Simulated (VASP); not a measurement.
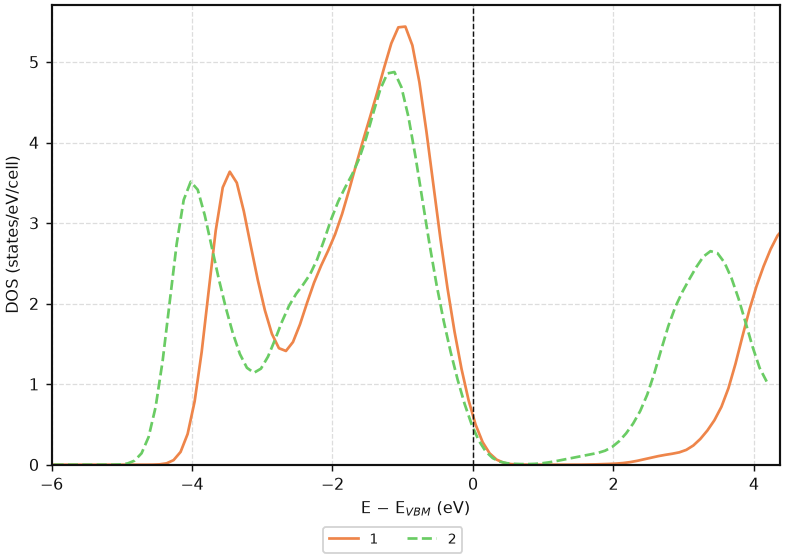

Total densities of states of wurtzite CdSe, space group P6_3mc (No. 186), 4 atoms in the cell (a = 4.311 Å, c = 7.032 Å (hexagonal axes)), by two methods on the same cell. The DOS curves are built from the levels of the k mesh with Gaussians 0.55 eV wide, which also blur the band edges; ripples of that width can come from the mesh. Each is counted from its own valence-band top.

Q: Which curve is which? The methods: TB-mBJ, PBEsol.

A: 1 is TB-mBJ; 2 is PBEsol. TB-mBJ gives a gap of 2.00 eV and PBEsol gives a gap of 0.53 eV.

Settings. TB-mBJ: VASP PAW PBE potentials, release 64 (Cd, Se), no spin polarisation, no spin-orbit coupling, 9×9×6 k mesh, 520 eV cutoff, Gaussian smearing of 0.02 eV (VASP 6.6.1). PBEsol: VASP PAW PBE potentials, release 64 (Cd, Se), no spin polarisation, no spin-orbit coupling, 9×9×6 k mesh, 520 eV cutoff, Gaussian smearing of 0.02 eV (VASP).

Gaps are the smallest over all k points computed. The PAW data sets were made with another functional. Spin-orbit coupling is left out, which matters for Se. The cell was derived from a database entry in an earlier step, so it needn't be the measured one. TB-mBJ: this is a model potential built to give gaps, with no total energy. LDA, GGA and most meta-GGA functionals understate gaps.

Wall times with 4 atoms in the input: PBEsol band structure, 5.5 min; TB-mBJ band structure, 12 min. They ran on one MPI rank of Intel Xeon Platinum 8259CL (Skylake/Cascade Lake). Launch command: `mpirun -np 1 vasp_std > vasp.out`. Each time covers all that its run computed. The hosts were shared with other jobs, which can slow a run.
